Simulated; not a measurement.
InGaAs2

The calculation's input:

```
crystal:
  lattice:
    - [4.6683334159, -0.2314037128, -0.0663145603]
    - [-0.2314037128, 4.2162987133, 0.2289709888]
    - [-0.0935803812, 0.3231144462, 6.7393579701]
  atoms:
    - { symbol: In, position: [0.0007839428, -0.006113959, 0.4899154339] }
    - { symbol: Ga, position: [0.4957951762, 0.4975678187, 0.0018825366] }
    - { symbol: As, position: [0.4785679218, 0.0173656681, 0.7898947823] }
    - { symbol: As, position: [0.0248529592, 0.4911804721, 0.2183072472] }
basis:
  ecutwfc: 500
kpoints:
  mp_grid: { grid: [8, 8, 6] }
hamiltonian:
  xc: r2scan
scf:
  occupations: { method: gaussian, width: 0.03 }
output:
  forces: true
  stress: true
  eigenvalues: true
  write_density: true
  write_potential: true
  elf: true
  volumetric_format: npy
```

Command:

```sh
dft run input.yaml --threads 1 --pin off --max-ram 2560MiB --backend cpu --events-out ev --progress --plain --runs-dir out
```

Below, planes, directions and counts refer to the conventional cell (a = 4.23 Å, b = 4.67 Å, c = 6.75 Å, α = 88.26°, β = 84.11°, γ = 83.99°).

Space group P1; a structure from a database of computed crystals, not necessarily the ambient phase; changed on purpose from its base cell (all atoms moved at random (sigma 0.1 A a component), cell strained at random (sigma 0.05)); not relaxed (largest force 0.8 eV/Å); computed pressure about −8 GPa in this cell.

All numbers below come from an electronic-structure code, DFT r2SCAN, scalar-relativistic, plane waves, PAW.

### Predict the valence pseudo-density and electron localisation function between the atoms.

Ga–As (2.50 Å): the density is about 0.46 e/Å³ at the midpoint; the ELF peaks at about 0.80 between the atoms, as expected for a shared electron pair.
Ga–As (2.59 Å): ρ at the midpoint is about 0.4 e/Å³; the ELF peaks at about 0.80 between the atoms (a covalent bond).

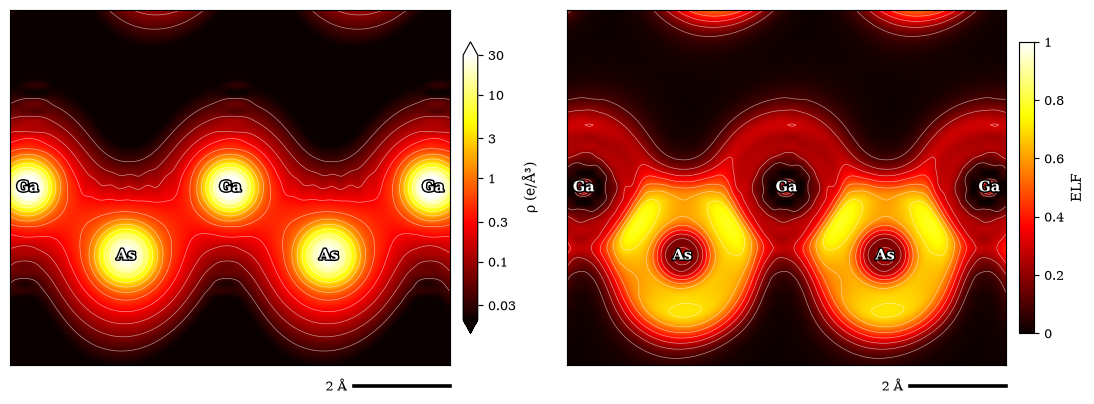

Computed valence pseudo-density and electron localisation function on the (010) plane of the conventional cell, in this order. 

Core electrons are frozen (PAW), and the valence fields are smoothed inside the atomic spheres.

Time and hardware: the r2SCAN single point behind this (4 atoms in its input) took 4.1 min (wall time) on one thread of Arm Neoverse V1, with a peak memory of 1.1 GiB. The host was shared, so the time is rough. The program was a development build.
